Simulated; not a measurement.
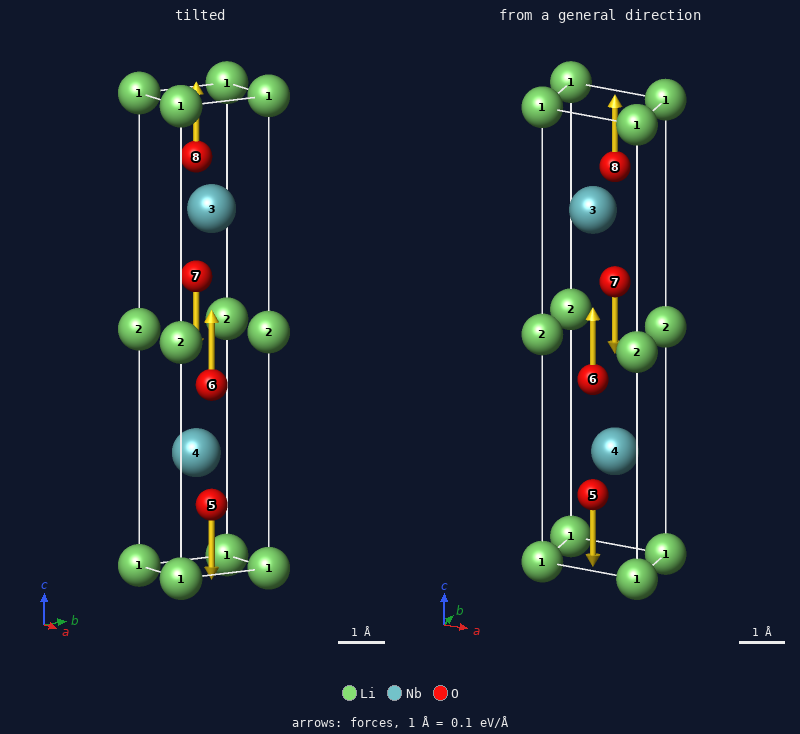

Crystal structure, spheres-only style, seen slightly off an axis and from a general direction. Lines trace the edges of the simulation cell. The arrows are the computed forces on the atoms.

System: LiNbO₂. Electronic-structure method: DFT, PBE with spin-orbit coupling, plane waves, PAW. Parameters: a kinetic-energy cutoff of 420 eV, Brillouin-zone sampling on a 12×12×4 mesh, no moments seeded, so the run stays non-magnetic, spinor wavefunctions.

### Would an optimiser stop at this geometry?

No. The atoms still feel forces of up to about 0.13 eV/Å, above a usual threshold of 0.01 to 0.03 eV/Å.

### Which atom carries the strongest force?

All O atoms, about 0.13 eV/Å.

The cell started as a structure listed in the Materials Project. Earlier steps of the study may have refined or changed the cell and positions. The program was used for an electronic-structure calculation on it.

Time and hardware: the run behind this (8 atoms in its input) took 13 s of wall time on 4 threads of Intel Xeon 6975P-C (Granite Rapids), with a peak memory of 0.97 GiB. The host was shared with other jobs. The program was a development build.
